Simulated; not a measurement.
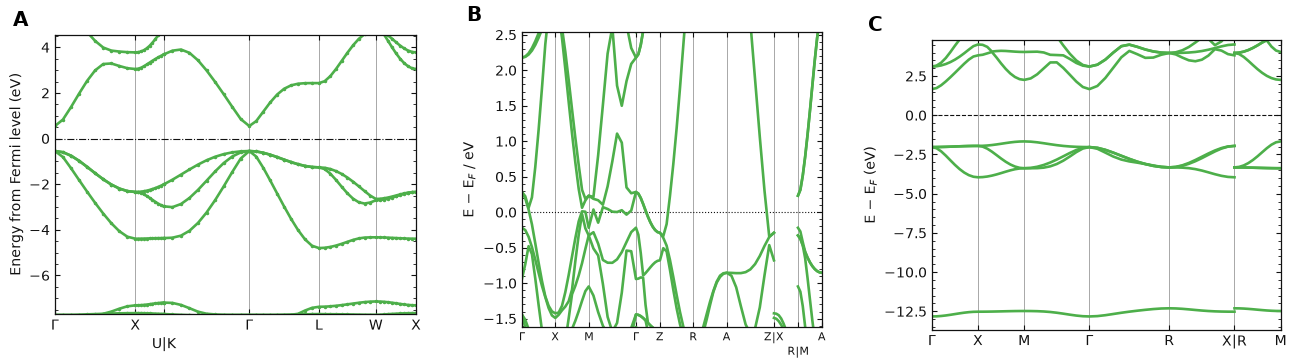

Three computed band structures (energies from the Fermi level, put mid-gap where there is a gap).

Question: Match each plot to its system.
1. SrHfN₂, space group P4/mmm (No. 123), 4 atoms in the cell; PBE, the program
2. KI, space group Pm-3m (No. 221), 2 atoms in the cell; PBE, the program
3. CdS, space group F-43m (No. 216), 2 atoms in the cell; PBE, the program

Answer: A is 3 (CdS: gap 1.1 eV, path Γ–X–U|K–Γ–L–W–X); B is 1 (SrHfN₂: metal, path Γ–X–M–Γ–Z–R–A–Z|X–R|M–A); C is 2 (KI: gap 3.3 eV, path Γ–X–M–Γ–R–X|R–M).

Time and hardware: 3 timed runs behind this (PBE band structure) took 0.89 to 6.5 s of wall time each, on 2 threads of AMD EPYC 9R45 (Zen 5) or Intel Xeon Platinum 8259CL (Skylake/Cascade Lake), where recorded. Some shared hosts; development build.
